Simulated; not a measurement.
**Geometry relaxation, with input and output: SnO2 (part 2 of 2)**

SnO2 (Pnnm, 6 atoms in the cell); DFT PBE, scalar-relativistic, plane waves, PAW, no spin polarisation; cutoff 420 eV, 6×6×8 k-mesh, Gaussian smearing of 0.02 eV. The structure comes from a database or a generator, so it may or may not be a known phase.

Geometry of the input (Å; fractional positions):
```
4.7880  0.0000  0.0000
0.0000  4.8666  0.0000
0.0000  0.0000  3.2409
Sn 0.5000  0.5000  0.5000
Sn 0.0000  0.0000  0.0000
O  0.2919  0.3210  0.0000
O  0.7919  0.1790  0.5000
O  0.2081  0.8210  0.5000
O  0.7081  0.6790  0.0000
```

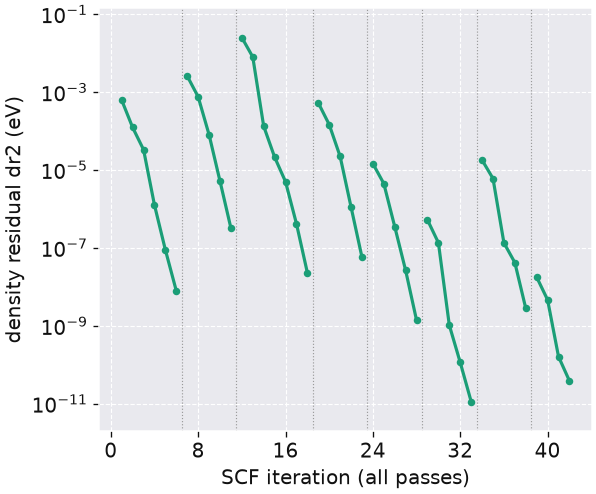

Figure 1. Convergence of the self-consistent field: density residual dr2 against the SCF iteration. The dotted lines part the SCF passes of the relaxation: geometry steps, rejected trials and re-solves on a re-selected basis. The 8 passes take 4 to 7 iterations each, 42 in all.

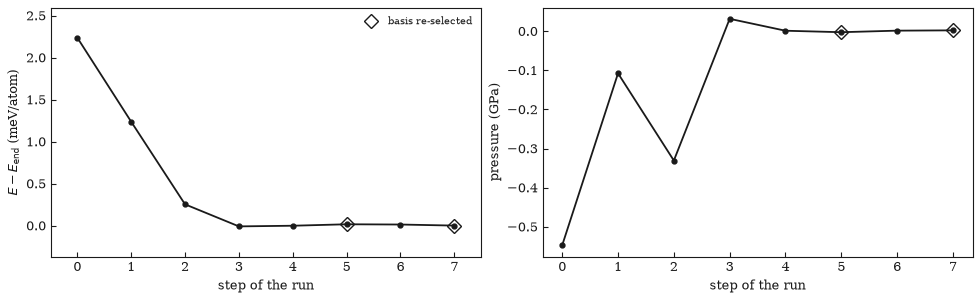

Figure 2. Progress of the relaxation, step by step (the first geometry is step 0 here and step 1 in the log).

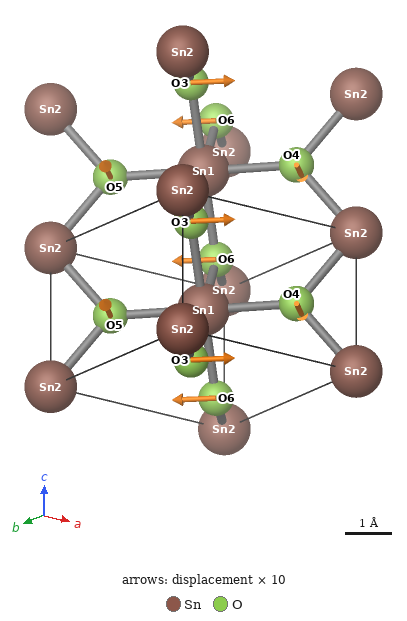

Figure 3. The starting structure with the displacements (without the part carried along by the change of the cell) as orange arrows, magnified 10 times (ball-and-stick view of the cell of the calculation, repeated 1 × 1 × 2, seen at an oblique angle). After 5 geometry steps the energy has fallen by 2.2 meV per atom. Largest force component: 0.06 eV/Å at the start, 0.00013 eV/Å at the end. Pressure: −0.55 GPa at the start and 0.00 GPa at the end. 1 further SCF at an unchanged geometry re-selected the plane-wave basis for the new cell. The largest moves relative to the cell, 0.099 Å, are those of O3, O4, O5 and O6. Sn stays in place. Cell: a 4.788 → 4.827 Å (+0.8 %), b 4.867 → 4.828 Å (−0.8 %), c 3.241 → 3.238 Å (−0.1 %). Volume −0.1 %. The space group (tolerance 0.01 Å) goes from Pnnm (No. 58) to P4_2/mnm (No. 136). The energy change given includes the shifts at the re-selections in mid-walk, which come without any move. A last SCF at the same geometry on a re-selected plane-wave basis shifts the energy by next to nothing (0.0 meV per atom). (Atoms are counted from 1 in the order of the input.)

```
basis re-selected at this cell: Δ(F+E_penalty+E_count) = -7.598e-5 eV, ΔP = +0.001 GPa vs the last step (what re-selecting the basis moved, of the pressure what is left beyond the Pulay correction that the steps carried, after the strain that the cell walked since its last selection, with what the two solves' SCF thresholds leave and, on support functions, any second-order correction that the steps lacked; it is no measure of the basis error at this ecutwfc). This SCF's stress stands 1.66e-2 GPa from its target on what of the cell is left free (relax.cell.stress_tol is 5.00e-2 GPa) and its largest allowed force component is 1.33e-4 eV/Å (relax.f_tol is 1.00e-2 eV/Å): within both
SCF converged after 4 iterations
Free energy (F): -14317.969220 eV
Harris-Foulkes:  -14317.969220 eV  (|F-HF|=3.64e-10)
Internal energy: -14317.969220 eV  (E = F + TS)
E sigma→0 (E₀):  -14317.969220 eV
Fermi energy:    9.081961 eV
--- Per-component energies (eV) ---
  E_band       = -154.727592
  E_kinetic    = 1077.991069
  E_local      = -2963.578851  (includes V_loc(G=0)·N_el)
  E_nonlocal   = 133.835341
  E_hartree    = 1523.960147
  E_xc         = -1053.239333
  E_vxc        = -561.653671  (∫ρ·V_xc dr)
  E_paw        = -8928.352346  (= ΣΔE_a)
  E_vpaw       = -889.251680  (= ΣTr[D̂ρ^β])
  E_aug_tail   = 0.009863  (compensation charges beyond the density's cutoff)
  E_ewald      = -4108.595110
  E_smearing   = -0.000000  (= −TS)
  E_closure    = 0.000000  (closes the sum)
  Σ components = -14317.969220   (vs F -14317.969220, Δ=0.00e0)
--- Forces (eV/Å), atoms counted from 1 ---
  atom   1  Sn     0.00000000    -0.00000000     0.00000000
  atom   2  Sn     0.00000000     0.00000000     0.00000000
  atom   3  O      0.00013334    -0.00007239     0.00000000
  atom   4  O      0.00013334     0.00007239     0.00000000
  atom   5  O     -0.00013334    -0.00007239    -0.00000000
  atom   6  O     -0.00013334     0.00007239     0.00000000
  max |Σ_I F_I| component: 1.58e-30 eV/Å
--- Stress (GPa, compression-positive) ---
        0.016638      -0.000000       0.000000
       -0.000000      -0.007691       0.000000
        0.000000       0.000000      -0.002690
  P = ⅓ Tr σ = 0.0021 GPa (0.021 kbar)
--- Band table (eV; the first three rows and the last of 80) ---
  k-point 0: bands = ["-12.2975", "-11.6398", "-11.4397", "-11.4138", "-11.4138", "-11.3410", "-11.3148", "-11.2458", "-11.2138", "-11.2137", "-9.9092", "-8.1988", "-8.1980", "-6.6817", "0.7839", "4.8490", "4.8508", "4.9721", "5.8409", "6.7622", "6.7747", "7.4919", "7.4926", "8.0050", "8.0065", "8.7417", "9.4222", "14.4463", "14.8199", "14.8222", "18.8838", "18.9672"]
  k-point 1: bands = ["-12.2323", "-11.5712", "-11.5332", "-11.5332", "-11.4160", "-11.3505", "-11.3098", "-11.2462", "-11.2304", "-11.2304", "-9.8243", "-7.9943", "-7.9935", "-6.7842", "0.7840", "4.8363", "4.9833", "4.9849", "5.7538", "5.9396", "6.6294", "6.9576", "6.9582", "8.0286", "8.0299", "8.6238", "10.4343", "14.7230", "15.4424", "15.4448", "17.9170", "19.8943"]
  k-point 2: bands = ["-12.0619", "-11.7861", "-11.7861", "-11.4603", "-11.3523", "-11.3454", "-11.2967", "-11.2630", "-11.2630", "-11.2481", "-9.5430", "-7.5327", "-7.5321", "-7.1060", "0.8331", "4.1782", "4.6429", "5.3004", "5.3008", "6.0021", "6.0027", "6.1970", "6.2264", "7.9339", "7.9352", "8.2887", "12.0180", "15.1083", "16.8177", "16.8200", "17.2964", "20.0062"]
  k-point 79: bands = ["-12.0910", "-12.0910", "-11.6685", "-11.6685", "-11.3074", "-11.3074", "-11.2598", "-11.2598", "-11.2170", "-11.2170", "-8.1969", "-8.1969", "-6.9847", "-6.9847", "1.0078", "1.0078", "3.9725", "3.9725", "6.2362", "6.2362", "6.3165", "6.3165", "7.8274", "7.8274", "7.9640", "7.9640", "13.1056", "13.1056", "17.3678", "17.3678", "19.3193", "19.3193"]
--- Relaxed structure (6 steps of the walk, 6 accepted, 2 SCFs on fresh bases) ---
  F+E_penalty+E_count = -14317.96921978 eV   max|allowed force component| = 1.333e-4 eV/Å   (the final SCF, on the basis selected at the relaxed cell)
  cell:  # Å, volume = 75.4629 Å³
    - [4.82652336872664, 0.0, 0.0]
    - [0.0, 4.828370550619732, 0.0]
    - [0.0, 0.0, 3.2381611843470863]
  atoms:
    - { symbol: Sn, position: [0.49999999999999994, 0.5, 0.5] }
    - { symbol: Sn, position: [6.038436562714172e-20, -5.940937275529677e-20, 0.0] }
    - { symbol: O, position: [0.3064971198914948, 0.30666092752410623, 0.0] }
    - { symbol: O, position: [0.8064971198914948, 0.1933390724758938, 0.5] }
    - { symbol: O, position: [0.1935028801085051, 0.8066609275241063, 0.5] }
    - { symbol: O, position: [0.6935028801085051, 0.6933390724758939, 0.0] }
```

Trajectory as extended XYZ (Å, eV, eV/Å), 8 frames, from step=1 to step=8:
```
6
Lattice="4.7880 0.0000 0.0000 0.0000 4.8666 0.0000 0.0000 0.0000 3.2409" Properties=species:S:1:pos:R:3:forces:R:3 step=1 energy=-14317.95580 pressure_GPa=-0.55
Sn    2.3940    2.4333    1.6204    0.0000   0.0000   0.0000
Sn    0.0000    0.0000    0.0000    0.0000   0.0000   0.0000
O     1.3974    1.5624    0.0000    0.0602  -0.0387   0.0000
O     3.7914    0.8709    1.6204    0.0602   0.0387   0.0000
O     0.9966    3.9957    1.6204   -0.0602  -0.0387   0.0000
O     3.3906    3.3042    0.0000   -0.0602   0.0387   0.0000
6
Lattice="4.7985 0.0000 0.0000 0.0000 4.8548 0.0000 0.0000 0.0000 3.2373" Properties=species:S:1:pos:R:3:forces:R:3 step=2 energy=-14317.96180 pressure_GPa=-0.11
Sn    2.3992    2.4274    1.6186    0.0000   0.0000   0.0000
Sn    0.0000    0.0000    0.0000    0.0000   0.0000   0.0000
O     1.4155    1.5439    0.0000    0.0406  -0.0333   0.0000
O     3.8147    0.8835    1.6186    0.0406   0.0333   0.0000
O     0.9837    3.9713    1.6186   -0.0406  -0.0333   0.0000
O     3.3830    3.3108    0.0000   -0.0406   0.0333   0.0000
6
Lattice="4.8099 0.0000 0.0000 0.0000 4.8436 0.0000 0.0000 0.0000 3.2450" Properties=species:S:1:pos:R:3:forces:R:3 step=3 energy=-14317.96770 pressure_GPa=-0.33
Sn    2.4049    2.4218    1.6225    0.0000   0.0000   0.0000
Sn    0.0000    0.0000    0.0000    0.0000   0.0000   0.0000
O     1.4696    1.4942    0.0000   -0.0333  -0.0370   0.0000
O     3.8745    0.9276    1.6225   -0.0333   0.0370   0.0000
O     0.9353    3.9160    1.6225    0.0333  -0.0370   0.0000
O     3.3402    3.3495    0.0000    0.0333   0.0370   0.0000
6
Lattice="4.8244 0.0000 0.0000 0.0000 4.8297 0.0000 0.0000 0.0000 3.2378" Properties=species:S:1:pos:R:3:forces:R:3 step=4 energy=-14317.96928 pressure_GPa=0.03
Sn    2.4122    2.4149    1.6189    0.0000   0.0000   0.0000
Sn    0.0000    0.0000    0.0000    0.0000   0.0000   0.0000
O     1.4763    1.4823    0.0000    0.0120   0.0100   0.0000
O     3.8885    0.9326    1.6189    0.0120  -0.0100   0.0000
O     0.9359    3.8971    1.6189   -0.0120   0.0100   0.0000
O     3.3481    3.3474    0.0000   -0.0120  -0.0100   0.0000
6
Lattice="4.8221 0.0000 0.0000 0.0000 4.8319 0.0000 0.0000 0.0000 3.2387" Properties=species:S:1:pos:R:3:forces:R:3 step=5 energy=-14317.96923 pressure_GPa=0.00
Sn    2.4110    2.4160    1.6193    0.0000   0.0000   0.0000
Sn    0.0000    0.0000    0.0000    0.0000   0.0000   0.0000
O     1.4769    1.4828    0.0000    0.0002   0.0001   0.0000
O     3.8879    0.9331    1.6193    0.0002  -0.0001   0.0000
O     0.9342    3.8988    1.6193   -0.0002   0.0001   0.0000
O     3.3452    3.3491    0.0000   -0.0002  -0.0001   0.0000
6
Lattice="4.8221 0.0000 0.0000 0.0000 4.8319 0.0000 0.0000 0.0000 3.2387" Properties=species:S:1:pos:R:3:forces:R:3 step=6 energy=-14317.96913 pressure_GPa=-0.00
Sn    2.4110    2.4160    1.6193    0.0000   0.0000   0.0000
Sn    0.0000    0.0000    0.0000    0.0000   0.0000   0.0000
O     1.4769    1.4828    0.0000    0.0003   0.0001   0.0000
O     3.8879    0.9331    1.6193    0.0003  -0.0001   0.0000
O     0.9342    3.8988    1.6193   -0.0003   0.0001   0.0000
O     3.3452    3.3491    0.0000   -0.0003  -0.0001   0.0000
6
Lattice="4.8265 0.0000 0.0000 0.0000 4.8284 0.0000 0.0000 0.0000 3.2382" Properties=species:S:1:pos:R:3:forces:R:3 step=7 energy=-14317.96914 pressure_GPa=0.00
Sn    2.4133    2.4142    1.6191    0.0000   0.0000   0.0000
Sn    0.0000    0.0000    0.0000    0.0000   0.0000   0.0000
O     1.4793    1.4807    0.0000    0.0001  -0.0001   0.0000
O     3.8926    0.9335    1.6191    0.0001   0.0001   0.0000
O     0.9339    3.8949    1.6191   -0.0001  -0.0001   0.0000
O     3.3472    3.3477    0.0000   -0.0001   0.0001   0.0000
6
Lattice="4.8265 0.0000 0.0000 0.0000 4.8284 0.0000 0.0000 0.0000 3.2382" Properties=species:S:1:pos:R:3:forces:R:3 step=8 energy=-14317.96922 pressure_GPa=0.00
Sn    2.4133    2.4142    1.6191    0.0000   0.0000   0.0000
Sn    0.0000    0.0000    0.0000    0.0000   0.0000   0.0000
O     1.4793    1.4807    0.0000    0.0001  -0.0001   0.0000
O     3.8926    0.9335    1.6191    0.0001   0.0001   0.0000
O     0.9339    3.8949    1.6191   -0.0001  -0.0001   0.0000
O     3.3472    3.3477    0.0000   -0.0001   0.0001   0.0000
```

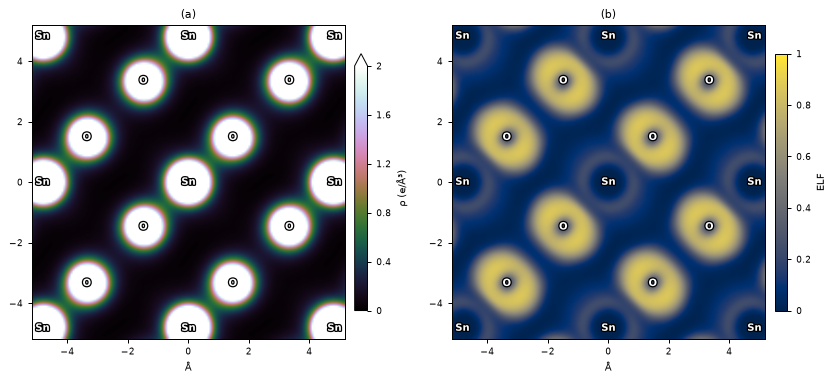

Figure 4. (a) valence electron density; (b) electron localisation function on the (001) plane of the conventional cell. Atoms in the plane: Sn and O. Sn–O (2.09 Å): ρ is about 0.61 e/Å³ halfway; the ELF is about 0.25 at the midpoint. Away from the nuclei the density in this plane falls to 0.03 e/Å³ at its lowest. The plotted fields are those of the smooth pseudo-waves, so they aren't physical inside the PAW spheres.

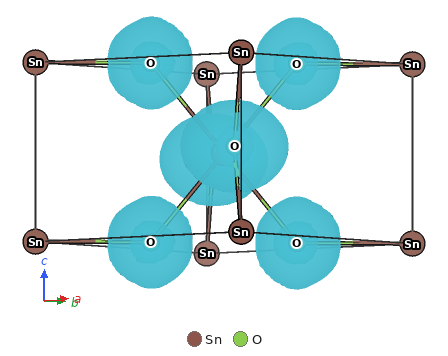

Figure 5. Isosurface of the electron localisation function at 0.7 (cyan), seen at an oblique angle. Core shells and regions of very low density are left out. Sticks mark near contacts. The outline is the cell set on symmetry axes. Values along some short contacts: Sn–O (2.09 Å): the ELF is about 0.25 at the midpoint.

Results in brief:

| quantity | value |
| --- | --- |
| outcome | converged |
| space group (tolerance 0.01 Å) | Pnnm (58) → P4₂/mnm (136) |
| electrons treated | 52 |
| free energy | −14317.9692 eV |
| Fermi energy | 9.082 eV |
| gap on the k-point mesh | 0.68 eV |
| pressure | 0.00 GPa |
| final volume | 75.46 Å³ |
| largest force (length of the vector) at the end | under 0.001 eV/Å |
| final cell | a = 4.827 Å, b = 4.828 Å, c = 3.238 Å, α = 90.00°, β = 90.00°, γ = 90.00° |
| wall time | 82 s |
| peak memory | 0.43 GiB |

Hardware used: one thread of Arm Neoverse V2. The host was shared, and the program was a development build.
